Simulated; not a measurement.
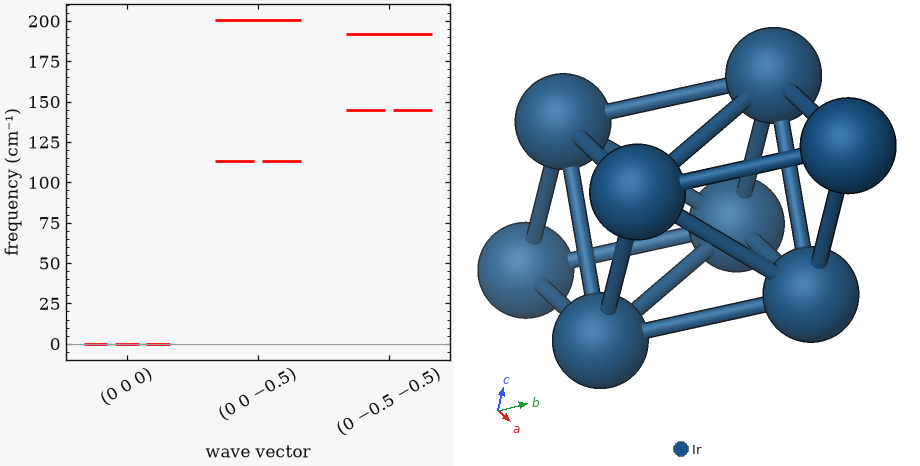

Plotted: phonon frequencies at several wave vectors (in fractions of the reciprocal vectors of the given cell) for Ir, space group Fm-3m (No. 225). Imaginary frequencies are drawn as negative. The cell is drawn beside the plot.

Structure:
```yaml
crystal:
  lattice:
    - [0.00000, 1.92349, 1.92349]
    - [1.92349, 0.00000, 1.92349]
    - [1.92349, 1.92349, 0.00000]
  atoms:
    - { symbol: Ir, position: [0.00000, 0.00000, 0.00000] }
```

Computed with an electronic-structure code: harmonic phonon frequencies at the irreducible points of a q mesh with atoms at rest in the given cell, q in fractions of the reciprocal cell vectors, no long-range term at q = 0, imaginary frequencies are negative, the first points where there are many; plane waves with PAW datasets. Level: PBE, no spin polarisation.

- wave cutoff: 420 eV
- k mesh: 20×20×20
- occupations: Fermi–Dirac
- smearing width: 0.15 eV
- volume relative to the relaxed cell: 0.98
- phonon method: linear response
- q mesh: 2×2×2

**Are there unstable modes?**

No frequency is imaginary, so the structure is stable to these displacements at the wave vectors computed.

**What is the highest frequency?**

The highest mode among the wave vectors computed lies at 200.7 cm⁻¹, at (0 0 −0.5).

Caveats: metal sensitive to the k mesh.

The computed values:

```tsv
at	frequency (cm⁻¹)
(0 0 0)	0.0
(0 0 0)	0.0
(0 0 0)	0.0
(0 0 -0.5)	113.0
(0 0 -0.5)	113.0
(0 0 -0.5)	200.7
(0 -0.5 -0.5)	145.1
(0 -0.5 -0.5)	145.1
(0 -0.5 -0.5)	191.9
```

Time and hardware: the PBE phonon run behind this needed 54 s of wall time on one thread of Intel Xeon 6975P-C (Granite Rapids), with a peak memory of 1.2 GiB. Command: `dft run input.yaml --threads 1 --pin off --max-ram 3072MiB --backend cpu --events-out ev --progress --plain --runs-dir out`. The host was shared, so the time is rough. The program was a development build.
